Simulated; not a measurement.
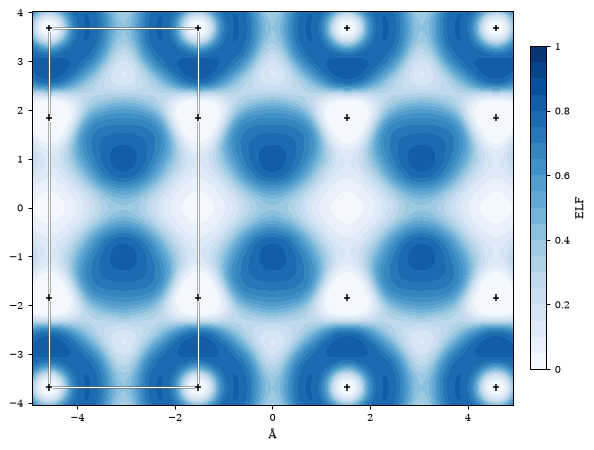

The ELF on a plane through atoms (crosses mark nuclei in the plane).

Method: DFT, PBE, plane waves, PAW.

Candidates:
A. Be2C, a = 3.06 Å, b = 3.06 Å, c = 7.37 Å, α = 90.00°, β = 90.00°, γ = 120.00°. Space group R-3m; started from the antifluorite prototype, which need not be the ambient phase; changed on purpose from its base cell (shear 111 strain -1.5%); computed pressure about 4 GPa in this cell.
B. HgO, a = 6.43 Å, b = 3.57 Å, c = 8.74 Å, α = 90.00°, β = 90.00°, γ = 90.00°. Space group C2; a cell that goes back to a database of computed crystals (as listed there, or changed since), not necessarily the ambient phase; started from the database structure prototype, which need not be the ambient phase; changed on purpose from its base cell (uniaxial y strain +4.0%); computed pressure about 4 GPa in this cell.

Q: Which system is this?

A: Candidate A: Be2C on the (100) plane of the conventional cell, which holds C and Be. Be–C (1.84 Å): the ELF peaks at about 0.85 in the valence shell of C, 0.8 Å from its nucleus, and is about 0.85 at the midpoint.

Cost: of two timed runs behind this (PBE single point; inputs of 3 to 6 atoms), the shorter took 0.73 s of wall time and the longer 20 s, on 4 threads of Arm Neoverse V1 or Arm Neoverse V2. The hosts were shared with other jobs. The program was a development build.
